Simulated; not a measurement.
TiAl

The calculation's input:

```
crystal:
  lattice:
    - [-2.8685970539, 0.0, 0.0]
    - [1.0e-10, 4.9685558438, 0.0]
    - [1.4342985269, -2.4842779219, -4.6338675676]
  atoms:
    - { symbol: Ti, position: [0.5, 0.5, 0.0] }
    - { symbol: Ti, position: [0.0, 0.0, 0.0] }
    - { symbol: Al, position: [0.75, 0.0833333333, 0.5] }
    - { symbol: Al, position: [0.25, 0.5833333333, 0.5] }
basis:
  ecutwfc: 500
kpoints:
  mp_grid: { grid: [12, 12, 12] }
hamiltonian:
  xc: r2scan
scf:
  occupations: { method: gaussian, width: 0.15 }
output:
  forces: true
  stress: true
  eigenvalues: true
  write_density: true
  write_potential: true
  elf: true
  volumetric_format: npy
```

Run with:

```sh
dft run input.yaml --threads 2 --pin off --max-ram 5120MiB --backend cpu --events-out ev --progress --plain --runs-dir out
```

Space group P-6m2; a structure from a database of computed crystals, not necessarily the ambient phase; computed without spin polarisation.

Method: DFT r2SCAN, scalar-relativistic, plane waves, PAW.

What will maps of the valence pseudo-density and electron localisation function show?

Ti–Ti (2.87 Å): ρ at the midpoint is about 0.21 e/Å³; the ELF is about 0.25 at the midpoint; no shared electron pair shows on this line.

Metal or insulator at this level of theory?

It has no gap at the Fermi level in this calculation.

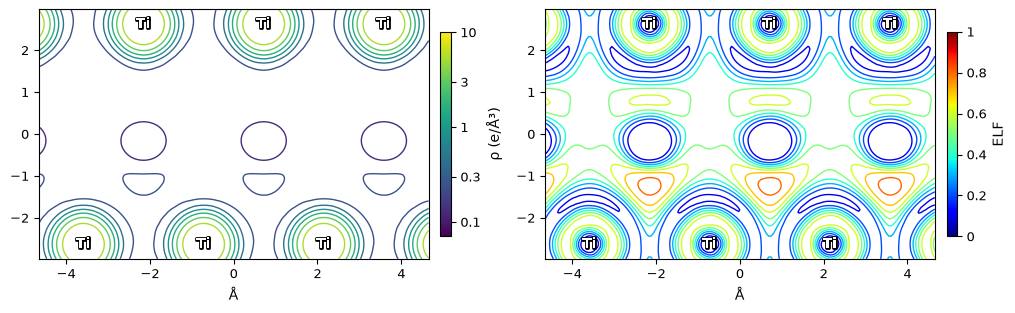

Computed valence pseudo-density and electron localisation function on the (010) plane of the calculation cell, in this order. Atoms just off the plane (Al, 0.4 Å away) can leave unmarked features too.

In a PAW calculation such maps are meaningful between the atoms, not at the nuclei.

The r2SCAN single point behind this (4 atoms in its input) took 40 s of wall time on 2 threads of Arm Neoverse V2, with a peak memory of 0.72 GiB. The host was shared, so the time is rough. The program was a development build.
